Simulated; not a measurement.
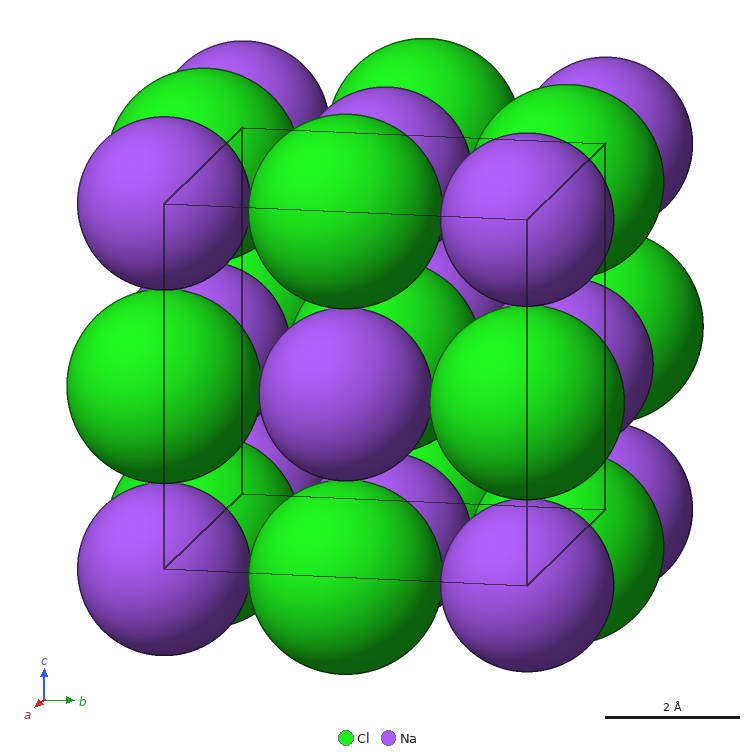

This space-filling model is shown slightly off an axis. Atoms at the boundary of the drawn cell (a repeat of the simulation cell) (the box) are drawn once for each face, edge or corner they touch. Cell: a = 5.605 Å, b = 5.568 Å, c = 5.605 Å, α = 90.00°, β = 90.00°, γ = 90.00°.

What can be read from this drawing?

Chemical formula NaCl. Strictly the space group is I4/mmm (No. 139, within 0.01 Å). It is a distorted form of a face-centred cubic structure, space group Fm-3m (No. 225) within 0.25 Å: rock salt (NaCl type). Counting shared atoms by their share gives 4 Na, 4 Cl, or 8 atoms. Around each Cl lie six Na in an octahedral arrangement at about 2.8 Å. The coordination shell of Na holds six Cl in an octahedral arrangement at about 2.8 Å.

Starting structure: a structure based on an entry of the Crystallography Open Database. The cell was then strained or its atoms displaced on purpose. It went into a calculation with the program.

Timing: the PBE single point behind this (2 atoms in its input) took 0.61 s of wall time on 4 threads of Arm Neoverse V2, with a peak memory of 0.3 GiB. The host was shared, and the program was a development build.
